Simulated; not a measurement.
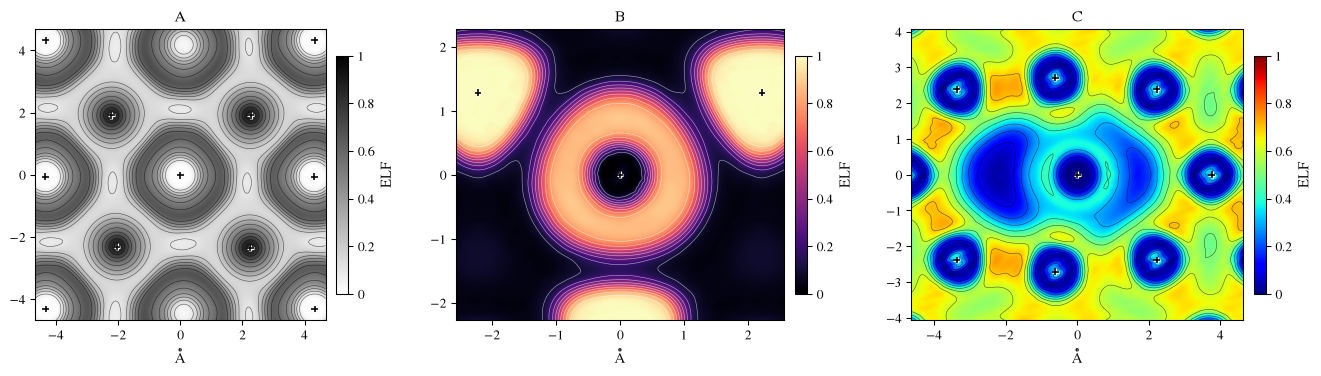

The electron localisation function of 3 systems, each on a plane through atoms (crosses mark nuclei in the plane).

Computed with an electronic-structure code, DFT PBE, scalar-relativistic, plane waves, PAW.

System 1: CdTe, the (001) plane of the conventional cell. Space group P1; a cell that goes back to a database of computed crystals (as listed there, or changed since), not necessarily the ambient phase; not relaxed (largest force 1.0 eV/Å).

```cif
data_structure
_symmetry_space_group_name_H-M 'P 1'
_symmetry_Int_Tables_number 1
_cell_length_a 8.6535
_cell_length_b 8.6535
_cell_length_c 8.6645
_cell_angle_alpha 119.950
_cell_angle_beta 119.950
_cell_angle_gamma 90.014
_cell_volume 459.42
loop_
_atom_site_label
_atom_site_type_symbol
_atom_site_fract_x
_atom_site_fract_y
_atom_site_fract_z
_atom_site_occupancy
Cd1 Cd 0.50000 0.75591 0.75319 1
Cd2 Cd 0.50810 0.25043 0.74863 1
Cd3 Cd 0.00531 0.78848 0.76078 1
Cd4 Cd 0.00301 0.24913 0.75270 1
Cd5 Cd 0.51675 0.24548 0.25188 1
Cd6 Cd 0.51674 0.75310 0.25436 1
Cd7 Cd 0.00214 0.24963 0.25956 1
Cd8 Cd 0.02163 0.75947 0.25703 1
Te1 Te 0.77060 0.50934 0.74827 1
Te2 Te 0.75652 0.99414 0.74671 1
Te3 Te 0.23359 0.50662 0.74589 1
Te4 Te 0.24741 0.98360 0.73020 1
Te5 Te 0.29374 0.53380 0.30343 1
Te6 Te 0.24154 0.00915 0.22528 1
Te7 Te 0.74906 0.51913 0.24098 1
Te8 Te 0.74651 0.01098 0.23907 1
```

System 2: BaH2, the (001) plane of the conventional cell. Space group P6₃/mmc; a cell that goes back to a database of computed crystals (as listed there, or changed since), not necessarily the ambient phase.

System 3: Al25Tl (cell with a defect), the (001) plane of the calculation cell. 

```yaml
crystal:
  lattice:
    - [0.00000, 6.06243, -6.06243]
    - [-6.06243, 0.00000, -6.06243]
    - [-6.06243, 6.06243, 0.00000]
  atoms:
    - { symbol: Tl, position: [0.57128, 0.66667, 0.00000] }
    - { symbol: Al, position: [0.68292, 0.30170, 0.99907] }
    - { symbol: Al, position: [0.00922, 0.66667, 0.00000] }
    - { symbol: Al, position: [0.33847, 0.34401, 0.00300] }
    - { symbol: Al, position: [0.67093, 0.98920, 0.99614] }
    - { symbol: Al, position: [0.98960, 0.34414, 0.00386] }
    - { symbol: Al, position: [0.31702, 0.03164, 0.00093] }
    - { symbol: Al, position: [0.01881, 0.98933, 0.99700] }
    - { symbol: Al, position: [0.67093, 0.66281, 0.32253] }
    - { symbol: Al, position: [0.31702, 0.66760, 0.36497] }
    - { symbol: Al, position: [0.67017, 0.32757, 0.33909] }
    - { symbol: Al, position: [0.01881, 0.66367, 0.32266] }
    - { symbol: Al, position: [0.33987, 0.33537, 0.33129] }
    - { symbol: Al, position: [0.67204, 0.99985, 0.33318] }
    - { symbol: Al, position: [0.00346, 0.33482, 0.33185] }
    - { symbol: Al, position: [0.33215, 0.00310, 0.33644] }
    - { symbol: Al, position: [0.00199, 0.00269, 0.33603] }
    - { symbol: Al, position: [0.68292, 0.66574, 0.63503] }
    - { symbol: Al, position: [0.33847, 0.66967, 0.67734] }
    - { symbol: Al, position: [0.67404, 0.33064, 0.66397] }
    - { symbol: Al, position: [0.98960, 0.67052, 0.67747] }
    - { symbol: Al, position: [0.33840, 0.33349, 0.66682] }
    - { symbol: Al, position: [0.67017, 0.00576, 0.66091] }
    - { symbol: Al, position: [0.00502, 0.33023, 0.66356] }
    - { symbol: Al, position: [0.33987, 0.99796, 0.66871] }
    - { symbol: Al, position: [0.00346, 0.99851, 0.66815] }
```

Match each panel to its system.

Panel A is system 1, CdTe: the plane holds Cd and Te. Cd–Te (2.84 Å): the ELF is about 0.45 at the midpoint and 0.20 at its lowest between the atoms. Panel B is system 2, BaH2: the plane holds Ba and H. Ba–H (2.56 Å): the ELF climbs to about 1 towards the hydrogen: a hydride-like H with a filled shell, bound largely ionically. Panel C is system 3, Al25Tl: the plane holds Tl and Al. Al–Tl (2.78 Å): the ELF is about 0.45 at the midpoint.

Wall-clock times: PBE cell relaxation (6 atoms), 6.8 s on 2 threads of Intel Xeon Platinum 8259CL (Skylake/Cascade Lake); PBE relaxation (26 atoms), 31 s on 4 threads of Intel Xeon 6975P-C (Granite Rapids); PBE single point (16 atoms), 1.8 min on 4 threads of AMD EPYC 9R45 (Zen 5). Launch command of the longest: `dft run input.yaml --threads 4 --pin off --max-ram 9216MiB --backend cpu --events-out ev --progress --plain --runs-dir out`. Each time covers all that its run computed. The hosts were shared, and the program was a development build.
